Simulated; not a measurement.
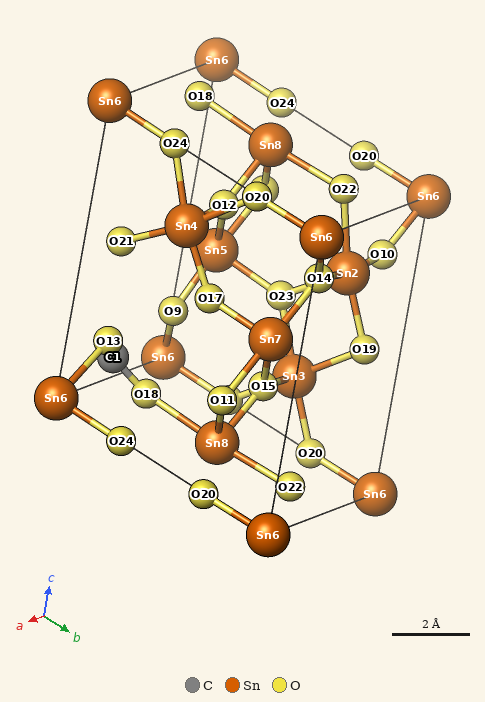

The input geometry (ball-and-stick view of the cell of the calculation, seen slightly off an axis; atoms are numbered from 1 in the order of the input). An atom can appear more than once, as a periodic image.

# Sn$_{7}$CO$_{16}$ (charge −1): single-point calculation (part 1 of 2)

- system: Sn$_{7}$CO$_{16}$ (defect cell, 24 atoms in the cell, total charge −1)
- method: DFT, PBE, plane waves, PAW, spin-polarised

The structure derives from a Materials Project entry. Some settings of this run were made unusual or wrong on purpose. Figures and captions count atoms from 1; the log counts them from 0 in places.

The program's output:
```
Engine: dft, x86_64-unknown-linux-gnu
Pseudopotentials: kind: paw
Pseudopotential: C, paw, valence charge 4, recommended cutoff 420 eV (normal), C.paw
Pseudopotential: Sn, paw, valence charge 14, recommended cutoff 420 eV (normal), Sn.paw
Pseudopotential: O, paw, valence charge 6, recommended cutoff 420 eV (normal), O.paw
Functional definition: PBE
  parameter kappa = 0.804
  parameter beta = 0.06672455060314922
  exchange = pbe_x(kappa = kappa, mu = beta*pi^2/3)
  correlation = pbe_c(beta = beta)
Crystal: 24 atoms, lattice volume = 301.819 Å³
Basis set: ecut = 420 eV, 5921 PW (Γ), exchange–correlation on 96×96×108 points (8 copies of the dense FFT grid, shifted against one another)
Bands: 125, of which v1, the nominal top of the filled ones, is band 100 counted from 1 (99 counted from 0)
Symmetry: 1 space group operations
Space group: P1 (ITA 1), of the structure as read, at distance tolerance 6.7e-5 Å
Magnetic group: BNS 1.1 (UNI 1), of the structure as read, at distance tolerance 6.7e-5 Å
k-points: 14 of 24 (time reversal used)
Non-local potential: C, projectors of the file, l = 0: 2, l = 1: 2, l = 2: 1
Non-local potential: Sn, projectors of the file, l = 0: 2, l = 1: 2, l = 2: 2, l = 3: 2
Non-local potential: O, projectors of the file, l = 0: 2, l = 1: 2, l = 2: 1
PAW form: soft (Blöchl's): semilocal exchange-correlation on the pseudo side does not see the compensation charge
PAW one-centre angular grid: C, 110 points (default); XC on 64 Gauss nodes
PAW one-centre angular grid: Sn, 590 points (default); XC on 64 Gauss nodes
PAW one-centre angular grid: O, 110 points (default); XC on 64 Gauss nodes
Initial density: superposition of atomic densities (chi_scale 0.1, normalization cell, long waves kept (reshape's long-wave potential 0.28 eV rms))
Starting moments: Σ|m| = 1.001 μB on 7 of 24 sites
Initial wavefunctions: pseudopotential atomic-orbital guess
Functional: x = pbe(κ = 0.804, μ = 0.2195149727645171), c = pbe(β = 0.06672455060314922)
SCF iter   1: F=—  HF=-51488.192298 eV  |F-HF|=—  |Δ(HF+E_count)|=         —  Δρ=4.13e-2 (↑3.96e-2 ↓4.13e-2)  dr2=1.83e1  dr2_m=9.55e-2  M=0.000 μB ∫|m|=0.200 μB  β_m=0.30  ethr=3.10e-3  ⟨swp⟩=5.3  Hψ=12893  notcnv=0  defer=231
preconditioner: auto → Resta (q_TF=auto, 2.545 Å⁻¹)  ε∞=3.4  [insulator: Δε(μ)=0.076 eV  Ē_g=19.492 eV  σ=0.010 eV  W_gap=1.00  n_scr=84 (ndim 8)  ℏωp=30.2 eV  f_vac=0.005  D(μ)=0.00/eV (n_scr^D=0)  ε∞_Penn≈3.4]
spin=Collinear: Resta preconditioning applied to the charge; magnetization (m = ρ↑ − ρ↓) channel mixes plain (no charge-response kernel on spin).
SCF iter   2: F=—  HF=-51485.057384 eV  |F-HF|=—  |Δ(HF+E_count)|=    3.13e0  Δρ=2.59e-2 (↑2.53e-2 ↓2.59e-2)  dr2=6.17e0  dr2_m=5.19e-2  M=0.000 μB ∫|m|=0.153 μB  β_m=0.30  ethr=3.10e-3  ⟨swp⟩=2.8  Hψ=5592  notcnv=0  defer=518
SCF iter   3: F=—  HF=-51483.876529 eV  |F-HF|=—  |Δ(HF+E_count)|=    1.18e0  Δρ=1.33e-2 (↑1.33e-2 ↓1.27e-2)  dr2=9.86e-1  dr2_m=2.83e-2  M=0.000 μB ∫|m|=0.118 μB  β_m=0.30  ethr=3.10e-3  ⟨swp⟩=3.0  Hψ=6836  notcnv=0  defer=520
SCF iter   4: F=—  HF=-51483.719247 eV  |F-HF|=—  |Δ(HF+E_count)|=   1.57e-1  Δρ=3.66e-3 (↑3.15e-3 ↓3.66e-3)  dr2=6.93e-2  dr2_m=1.54e-2  M=0.000 μB ∫|m|=0.092 μB  β_m=0.30  ethr=4.96e-4  ⟨swp⟩=3.6  Hψ=6056  notcnv=0  defer=516
SCF iter   5: F=—  HF=-51483.726616 eV  |F-HF|=—  |Δ(HF+E_count)|=   7.37e-3  Δρ=2.45e-3 (↑2.28e-3 ↓2.45e-3)  dr2=1.90e-2  dr2_m=8.49e-3  M=0.000 μB ∫|m|=0.072 μB  β_m=0.30  ethr=3.48e-5  ⟨swp⟩=2.0  Hψ=4463  notcnv=0  defer=516
SCF iter   6: F=—  HF=-51483.736730 eV  |F-HF|=—  |Δ(HF+E_count)|=   1.01e-2  Δρ=1.54e-3 (↑1.44e-3 ↓1.54e-3)  dr2=3.55e-3  dr2_m=4.73e-3  M=0.000 μB ∫|m|=0.056 μB  β_m=0.30  ethr=9.55e-6  ⟨swp⟩=3.0  Hψ=6087  notcnv=0  defer=516
SCF iter   7: F=—  HF=-51483.740204 eV  |F-HF|=—  |Δ(HF+E_count)|=   3.47e-3  Δρ=1.04e-3 (↑1.04e-3 ↓1.01e-3)  dr2=6.91e-4  dr2_m=2.66e-3  M=0.000 μB ∫|m|=0.044 μB  β_m=0.30  ethr=1.78e-6  ⟨swp⟩=2.0  Hψ=5968  notcnv=0  defer=516
Mixer restart at iter 7: flushing history
spin-set hold released at iteration 7 (site moments contracting): the magnetisation degrees of freedom join the quasi-Newton model from the next iteration; the mixer history was flushed
SCF iter   8: F=—  HF=-51483.740844 eV  |F-HF|=—  |Δ(HF+E_count)|=   6.40e-4  Δρ=7.73e-4 (↑7.73e-4 ↓7.66e-4)  dr2=3.75e-4  dr2_m=1.51e-3  M=0.000 μB ∫|m|=0.035 μB  β_m=0.65  ethr=3.47e-7  ⟨swp⟩=2.0  Hψ=4158  notcnv=0  defer=516
SCF iter   9: F=—  HF=-51483.741848 eV  |F-HF|=—  |Δ(HF+E_count)|=   1.00e-3  Δρ=9.89e-5 (↑6.95e-5 ↓9.89e-5)  dr2=2.57e-5  dr2_m=1.36e-5  M=0.000 μB ∫|m|=0.006 μB  β_m=0.69  ethr=1.89e-7  ⟨swp⟩=2.4  Hψ=5915  notcnv=0  defer=516
SCF iter  10: F=—  HF=-51483.741749 eV  |F-HF|=—  |Δ(HF+E_count)|=   9.88e-5  Δρ=5.03e-5 (↑5.03e-5 ↓2.66e-5)  dr2=1.18e-5  dr2_m=1.69e-6  M=0.000 μB ∫|m|=0.002 μB  β_m=0.68  ethr=1.29e-8  ⟨swp⟩=2.3  Hψ=5897  notcnv=0  defer=513
SCF iter  11: F=—  HF=-51483.741751 eV  |F-HF|=—  |Δ(HF+E_count)|=   1.97e-6  Δρ=2.00e-5 (↑1.22e-5 ↓2.00e-5)  dr2=1.90e-6  dr2_m=3.51e-7  M=0.000 μB ∫|m|=0.001 μB  β_m=0.73  ethr=5.92e-9  ⟨swp⟩=2.0  Hψ=4558  notcnv=0  defer=513
SCF iter  12: F=—  HF=-51483.741752 eV  |F-HF|=—  |Δ(HF+E_count)|=   6.78e-7  Δρ=7.90e-6 (↑7.90e-6 ↓5.98e-6)  dr2=4.25e-7  dr2_m=1.11e-8  M=0.000 μB ∫|m|=0.000 μB  β_m=0.62  ethr=9.53e-10  ⟨swp⟩=2.1  Hψ=4653  notcnv=0  defer=511
SCF iter  13: F=—  HF=-51483.741752 eV  |F-HF|=—  |Δ(HF+E_count)|=   2.01e-7  Δρ=1.51e-6 (↑1.42e-6 ↓1.51e-6)  dr2=1.66e-8  dr2_m=3.40e-9  M=0.000 μB ∫|m|=0.000 μB  β_m=0.79  ethr=5.03e-11  ⟨swp⟩=14.6  Hψ=20060  notcnv=0
SCF iter  14: F=—  HF=-51483.741752 eV  |F-HF|=—  |Δ(HF+E_count)|=   2.25e-8  Δρ=7.25e-7 (↑7.25e-7 ↓5.90e-7)  dr2=4.23e-9  dr2_m=2.92e-10  M=0.000 μB ∫|m|=0.000 μB  β_m=0.80  ethr=8.35e-12  ⟨swp⟩=3.0  Hψ=7729  notcnv=0
SCF iter  15: F=-51483.741752 eV  HF=-51483.741752 eV  |F-HF|=1.11e-9  |Δ(HF+E_count)|=   2.11e-9  Δρ=3.95e-7 (↑3.65e-7 ↓3.95e-7)  dr2=1.49e-9  dr2_m=2.07e-11  M=0.000 μB ∫|m|=0.000 μB  ethr=2.13e-12  ⟨swp⟩=3.0  Hψ=7328  notcnv=0
SCF 1 converged in 15 iterations: F = -51483.741752 eV  dr2 = 1.49e-9
  greatest PAW one-centre occupation: 0.996 electrons in one spin orbital (limit 2), on the Sn atom at site 7 (counted from 0), in its partial waves of l = 2
```

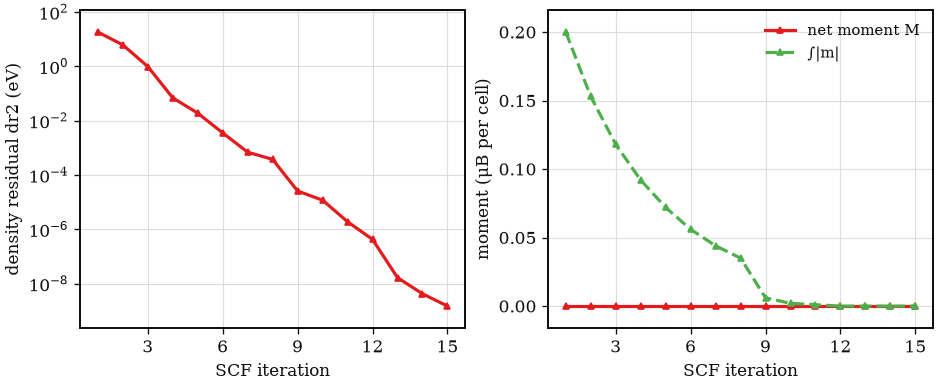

Convergence of the self-consistent field: density residual dr2 and magnetic moment against the SCF iteration. The residual falls at every step. The net moment stays at 0.0 μB per cell, and ∫|m| falls to zero.

```
WARN: the starting moments were not kept: the SCF closed with an absolute magnetisation of 6.8e-6 μB, where they sum to 1.001 μB in size (7 sites). That is at most 0.1 of that sum. Measured as dr2_m measures the in/out step, that magnetisation stands 4.9e-12 eV from none, at or under the dr2_threshold of 1.0e-7 eV: it is no larger than a step whose dr2_m would equal this threshold. The system may hold no moment; this SCF shows only that its start led to no more than that. To try another start: raise the starting moments (crystal.atoms[].spin, magnetization.per_species, magnetization.initial_magnetization, or on a non-collinear deck that types none of these the spinor_matrix: blocks that start its atoms; where the total moment is fixed, keep their sum and leave initial_magnetization as it is; typed ones take the place of any that the run laid by itself, positive ones on a crystal's lanthanoids without a Hubbard term where scf.initial_density.shell_occupations: [] is typed) or, if the notice of its spin-set hold's release reads "site moments contracting" or "site moments show no strong build", lengthen the hold (scf.mixing.spin_hold: { on: { confirm: 4 } }). Each may lead to a state that holds a moment. A second SCF, from the converged charge density, with the starting moments and any scf.initial_density.shell_occupations laid on it anew, would have followed, and was not run: the deck does not ask for one (magnetization.retry_lost_moments is false, the default). To let it run, set magnetization.retry_lost_moments: true and run the deck again, where that key's refused combinations let it; where memory then withholds it, that run's warning says so.
SCF converged after 15 iterations
Magnetization: 0.0000 μB (99.5000 up, 99.5000 down)
Absolute magnetization: 0.0000 μB (∫|ρ↑−ρ↓|, with the PAW one-centre terms)
Spin contamination: 0.0000 ħ² per cell (⟨S²⟩ above its minimum at these occupations)
Per-site moments (μB) at R_I (Å): [(6.426972609002353e-8, 0.5185179412285328), (-9.048496949508755e-9, 0.8298296184378271), (1.5484783141273013e-9, 0.8474249646463924), (3.786352074617232e-8, 0.8200516887114012), (8.392914818583682e-9, 0.8090777678383257), (4.298206300280359e-9, 0.8115188830446064), (3.603586672254535e-8, 0.8209275531385735), (-1.3085806697313246e-8, 0.8301154661130536), (-6.348797609170793e-7, 0.8090777678383257), (1.6699733600244888e-7, 0.8298296184378271), (1.1324883058137754e-7, 0.8301154661130536), (1.1427219777166116e-7, 0.8411215503480489), (1.4847552171970338e-7, 0.5185179412285328), (1.9269205919436255e-7, 0.8506891758478019), (8.499071013891908e-8, 0.8389841755101367), (7.693197453119754e-8, 0.8629543438147893), (-7.333144959487294e-7, 0.8200516887114012), (3.264947316590749e-8, 0.5466558607889951), (7.39788564046207e-8, 0.8406887090485001), (9.716463538774847e-8, 0.8474249646463924), (-7.331500875930513e-7, 0.8200921453294501), (3.2277297077720736e-8, 0.5466176263428056), (7.388847160153282e-8, 0.8407183070299429), (9.754494978048826e-8, 0.8474520288239051)]
Free energy (F): -51483.741752 eV
Harris-Foulkes:  -51483.741752 eV  (|F-HF|=1.11e-9)
Internal energy: -51483.741752 eV  (E = F + TS)
E sigma→0 (E₀):  -51483.741752 eV
Fermi energy:    10.400959 eV
--- Per-component energies (eV) ---
  E_band       = -722.633603
  E_kinetic    = 4232.314347
  E_local      = -12069.195868  (includes V_loc(G=0)·N_el)
  E_nonlocal   = 591.650210
  E_hartree    = 5962.642510
  E_xc         = -3895.337630
  E_vxc        = -2229.594338  (∫ρ·V_xc dr)
  E_paw        = -31654.087994  (= ΣΔE_a)
  E_vpaw       = -3173.132241  (= ΣTr[D̂ρ^β])
  E_aug_tail   = 0.039229  (compensation charges beyond the density's cutoff)
  E_ewald      = -14651.766556
  E_smearing   = -0.000000  (= −TS)
  E_closure    = 0.000000  (closes the sum)
  E_deformation_potential = -15.877335  (in the stress; not in F)
  Σ components = -51483.741752   (vs F -51483.741752, Δ=0.00e0)
--- Forces (eV/Å), atoms counted from 1 ---
  atom   1  C      0.02625782    -0.02411347    -0.04783855
  atom   2  Sn     0.00022718     0.00159304    -0.00615688
  atom   3  Sn     0.00631391    -0.00602369    -0.00742974
  atom   4  Sn     0.00527513    -0.00449124    -0.01510237
  atom   5  Sn    -0.00575085     0.00532641     0.04317109
  atom   6  Sn     0.00927257    -0.00872585    -0.02301385
  atom   7  Sn    -0.00399790     0.00341825    -0.04370939
  atom   8  Sn    -0.01000670     0.00950477     0.01290032
  atom   9  O      0.02149190    -0.02052511     0.01514136
  atom  10  O     -0.02575351     0.02495602     0.01751792
  atom  11  O     -0.00154774     0.00127571     0.02306928
  atom  12  O      0.00109449    -0.00088887    -0.01391880
  atom  13  O      0.00792540    -0.00944251     0.03984956
  atom  14  O      0.01938583    -0.01994861    -0.00612812
  atom  15  O      0.00441703    -0.00469357     0.00053602
  atom  16  O     -0.00201297     0.00228467    -0.05729193
  atom  17  O      0.01046832     0.00526169    -0.00744327
  atom  18  O     -0.03745572     0.00114734    -0.00942585
  atom  19  O     -0.00752897     0.00941393     0.04971332
  atom  20  O      0.03713117     0.03967898     0.00012864
  atom  21  O     -0.00562942    -0.01083115    -0.00771720
  atom  22  O     -0.00121074     0.03506494    -0.00578079
  atom  23  O     -0.00944444     0.00748613     0.04957387
  atom  24  O     -0.03893113    -0.03671844    -0.00063310
  max |Σ_I F_I| component: 1.15e-5 eV/Å
--- Band table (eV; the first three rows and the last of 28) ---
```

Cost: the run behind this (24 atoms in its input) took 21 s of wall time on 4 threads of Intel Xeon 6975P-C (Granite Rapids), with a peak memory of 1.5 GiB. Command: `dft run input.yaml --threads 4 --pin off --max-ram 10240MiB --backend cpu --events-out ev --progress --plain --runs-dir out`. The host was shared, so the time is rough. The program was a development build.
